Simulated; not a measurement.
System: Co (space group P6_3/mmc).

Calculation: plane-wave DFT, collinear spins; energies at scaled volumes of the given cell, shape and fractions fixed, counted from the fit's minimum, third-order Birch-Murnaghan fit. All runs: collinear spin.

k mesh 12×12×4; occupations Fermi–Dirac; smearing width 0.05 eV; potentials built-in PAW; wave cutoff 420 eV; density cutoff 1680 eV.

Predict the pressure against volume, with one curve for each functional. The cases: RPBE; BPBE; PBE + D4; PBE; PBE + D3(BJ).

The fitted equilibrium volumes, smallest first, are PBE + D3(BJ) 10.597, PBE + D4 10.621, BPBE 10.898, PBE 10.919, RPBE 11.232 Å³/atom. The fitted bulk moduli, smallest first, are RPBE 194.7, BPBE 209.6, PBE 210.0, PBE + D3(BJ) 222.7, PBE + D4 223.2 GPa. For RPBE, the pressure falls from 27.32 GPa at volume 10.05 Å³/atom to −1.61 GPa at 11.33 Å³/atom, and changes sign near 11.24 Å³/atom. For BPBE, the pressure falls from 20.02 GPa at volume 10.05 Å³/atom to −7.48 GPa at 11.33 Å³/atom, and changes sign near 10.90 Å³/atom.

RPBE:
| volume (Å³/atom) | pressure (GPa) |
| --- | --- |
| 10.05 | 27.32 |
| 10.26 | 21.29 |
| 10.47 | 15.76 |
| 10.69 | 10.70 |
| 10.90 | 6.15 |
| 11.12 | 2.07 |
| 11.33 | −1.61 |

BPBE:
| volume (Å³/atom) | pressure (GPa) |
| --- | --- |
| 10.05 | 20.02 |
| 10.26 | 14.19 |
| 10.47 | 9.00 |
| 10.69 | 4.24 |
| 10.90 | −0.09 |
| 11.12 | −4.00 |
| 11.33 | −7.48 |

PBE + D4:
| volume (Å³/atom) | pressure (GPa) |
| --- | --- |
| 10.05 | 13.84 |
| 10.26 | 8.24 |
| 10.47 | 3.22 |
| 10.69 | −1.39 |
| 10.90 | −5.56 |
| 11.12 | −9.29 |
| 11.33 | −12.61 |

PBE:
| volume (Å³/atom) | pressure (GPa) |
| --- | --- |
| 10.05 | 20.59 |
| 10.26 | 14.75 |
| 10.47 | 9.50 |
| 10.69 | 4.68 |
| 10.90 | 0.30 |
| 11.12 | −3.63 |
| 11.33 | −7.14 |

PBE + D3(BJ):
| volume (Å³/atom) | pressure (GPa) |
| --- | --- |
| 10.05 | 13.18 |
| 10.26 | 7.64 |
| 10.47 | 2.67 |
| 10.69 | −1.88 |
| 10.90 | −6.01 |
| 11.12 | −9.70 |
| 11.33 | −12.98 |

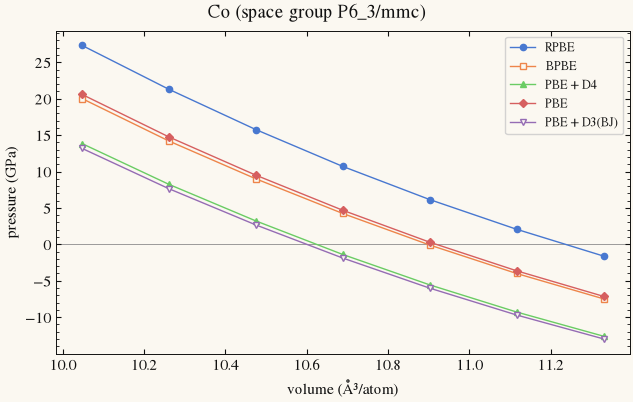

Keep in mind: the functional was run on potentials made for another functional (RPBE, BPBE); the atomic fractions, and in a volume scan the shape, are frozen while scaling, which makes layered, chain and framework solids too stiff.

Run times: 40 timed runs behind this (inputs of 4 atoms) needed 12 s to 4.8 min of wall time each (median 38 s), on 2 threads of Arm Neoverse V1 or Intel Xeon at 2.5 GHz (Skylake/Cascade Lake). Among them: PBE+D3(BJ) single point (7 runs), 12 to 15 s each; PBE single point (7 runs), 36 to 43 s each; PBE+D4 single point (7 runs), 36 to 44 s each; BPBE equation of state, 88 s; PBE equation of state, 4.5 min; RPBE equation of state, 4.8 min. The times give a sense of scale, and aren't a controlled comparison. The hosts were shared, so the times are rough. The program was a development build.
